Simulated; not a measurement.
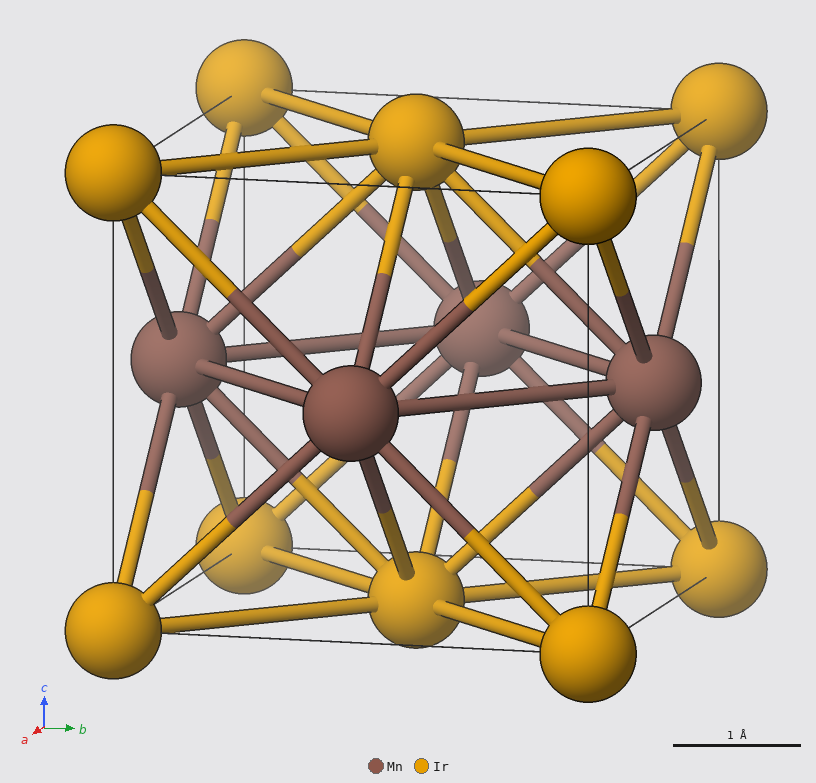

Ball-and-stick representation of a periodic structure, projected slightly off an axis. One simulation cell is framed, with atoms on its boundary repeated.

```
CELL_PARAMETERS angstrom
3.89006 0.00000 0.00000
0.00000 3.89006 0.00000
0.00000 0.00000 3.67614
ATOMIC_POSITIONS crystal
Mn 0.00000 0.50000 0.50000
Mn 0.50000 0.00000 0.50000
Ir 0.00000 0.00000 0.00000
Ir 0.50000 0.50000 0.00000
```

Results below were computed with DFT, PAW plane waves, r2SCAN+U; the settings were an energy cutoff of 500 eV, a 6×6×6 k-point grid, Fermi-Dirac smearing of 0.011 eV, U = 7.79 eV and J = 0.51 eV on Mn d, collinear spins.

**What magnetic order and moments does the run give?**

In the lowest state found: antiferromagnetic (within this cell). Site moments: 1 Mn +4.5 μB and 1 Mn −4.5 μB. The net spin moment of the whole cell is 0.2 μB.

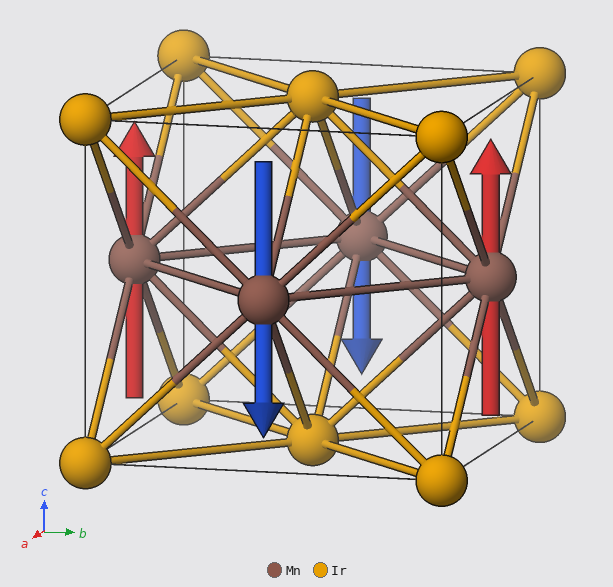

Arrows are the site magnetic moments above 0.25 μB; longer means larger, and red and blue are up and down (without spin-orbit coupling the axis itself is arbitrary).

Shown is a structure as deposited in the Crystallography Open Database, scaled to 102.8 % of the listed volume, as it stood before any relaxation. A calculation with the program used it as input.

At this level of theory the cell isn't at rest (compressed, at 25 GPa), so its distances can differ from those at equilibrium, the more so the softer the solid, and its magnetic state may change on relaxation.

Cost: the run behind this (4 atoms in its input) took 2.3 min on one thread (processor not recorded). The program was a development build.
